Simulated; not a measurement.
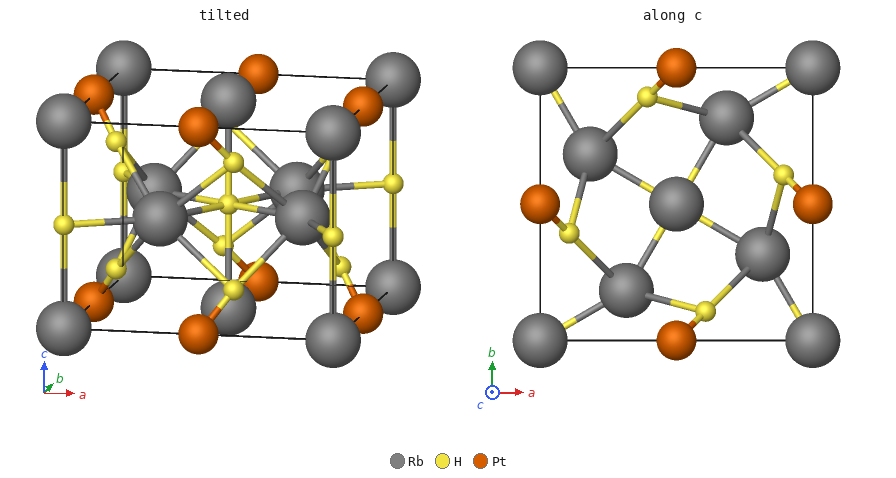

Structure drawing (ball-and-stick), viewed slightly off an axis and along the c axis. The frame is the conventional unit cell; atoms at its boundary are shown with their periodic copies.

Size of the cell: a = 7.85 Å, b = 7.85 Å, c = 6.02 Å, α = 90.00°, β = 90.00°, γ = 90.00°.

Contacts drawn as bonds: H–Pt up to 2.09 Å, H–Rb up to 3.36 Å (cut-off distances).

What composition does the cell have?

Rb₃H₅Pt. The cell holds 6 Rb, 10 H, 2 Pt, counting shared atoms by their share.

Space group?

P4/mbm (No. 127), with Rb on 2a, Rb on 4h, H on 2b, H on 8k and Pt on 2d.

The cell started as a structure listed in the Materials Project. The picture shows the end point of a geometry optimisation with the program, DFT, PBE, plane waves, PAW.

Run time: the PBE relaxation behind this (18 atoms in its input) took 73 s of wall time on one NVIDIA H100 GPU, with 4 threads of AMD EPYC 7R13 (Zen 3). The host was shared, and the program was a development build.
